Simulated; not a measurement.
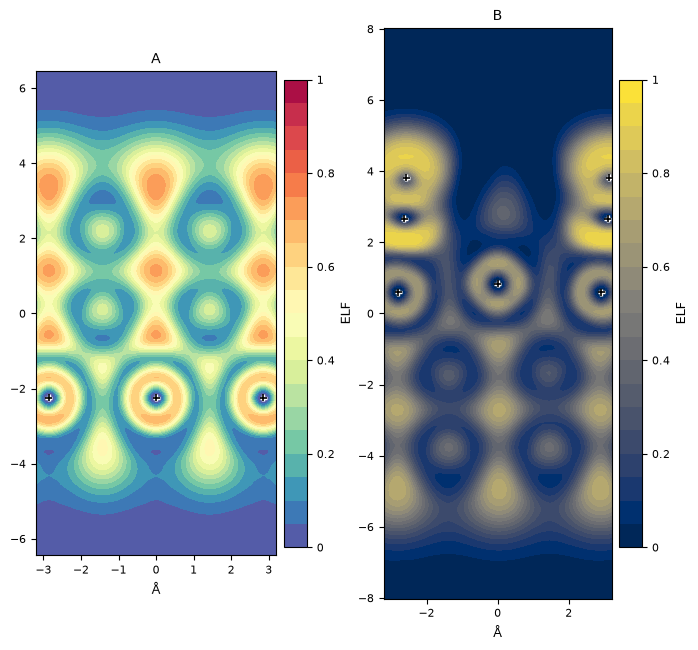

The electron localisation function of 2 systems, each on a plane through atoms (crosses mark nuclei in the plane).

Theory: DFT PBE+D3(BJ), scalar-relativistic, plane waves, PAW.

System 1: Ti (slab), the (100) plane of the calculation cell, a cut from vacuum to vacuum. Computed without spin polarisation.

```
Ti
1.0
     5.71028    0.00000    0.00000
    -2.85514    4.94525    0.00000
     0.00000    0.00000   20.66242
Ti
12
Direct
  0.33333 0.16667 0.38718
  0.33333 0.66667 0.38718
  0.83333 0.16667 0.38718
  0.83333 0.66667 0.38718
  0.66667 0.33333 0.49591
  0.66667 0.83333 0.49591
  0.16667 0.33333 0.49591
  0.16667 0.83333 0.49591
  0.00000 0.50000 0.60443
  0.00000 0.00000 0.60443
  0.50000 0.50000 0.60443
  0.50000 0.00000 0.60443
```

System 2: Ti12CSO (slab), the (11̄0) plane of the calculation cell, a cut from vacuum to vacuum. Computed without spin polarisation.

```
CELL_PARAMETERS angstrom
5.71028 0.00000 0.00000
-2.85514 4.94525 0.00000
0.00000 0.00000 25.51132
ATOMIC_POSITIONS crystal
Ti 0.33333 0.16667 0.31359
Ti 0.33333 0.66667 0.31359
Ti 0.83333 0.16667 0.31359
Ti 0.83333 0.66667 0.31359
Ti 0.65876 0.32938 0.40133
Ti 0.66629 0.83314 0.40285
Ti 0.16890 0.33221 0.39928
Ti 0.16890 0.83670 0.39928
Ti 0.00505 0.50252 0.48648
Ti 0.00497 0.00248 0.49233
Ti 0.49575 0.50516 0.49586
Ti 0.49575 0.99058 0.49586
O 0.05660 0.52830 0.61291
C 0.04600 0.52300 0.56760
S 0.69148 0.84574 0.56221
```

**Which map belongs to which system?**

Panel A is system 1, Ti: the plane holds Ti. Ti–Ti (2.86 Å): the ELF is about 0.25 at the midpoint (no localised pair shows between them). Panel B is system 2, Ti12CSO: the plane holds Ti, O and C. C–O (1.16 Å): the ELF peaks at about 0.85 between the atoms.

Run times: of two timed runs behind this (PBE+D3(BJ) relaxation; inputs of 12 to 15 atoms), the shorter took 25 s of wall time and the longer 17 min, on 4 threads of Arm Neoverse N1 or Arm Neoverse V1. Launch command: `dft run input.yaml --threads 4 --pin off --max-ram 10240MiB --backend cpu --events-out ev --progress --plain --runs-dir out`. The hosts were shared with other jobs. The program was a development build.
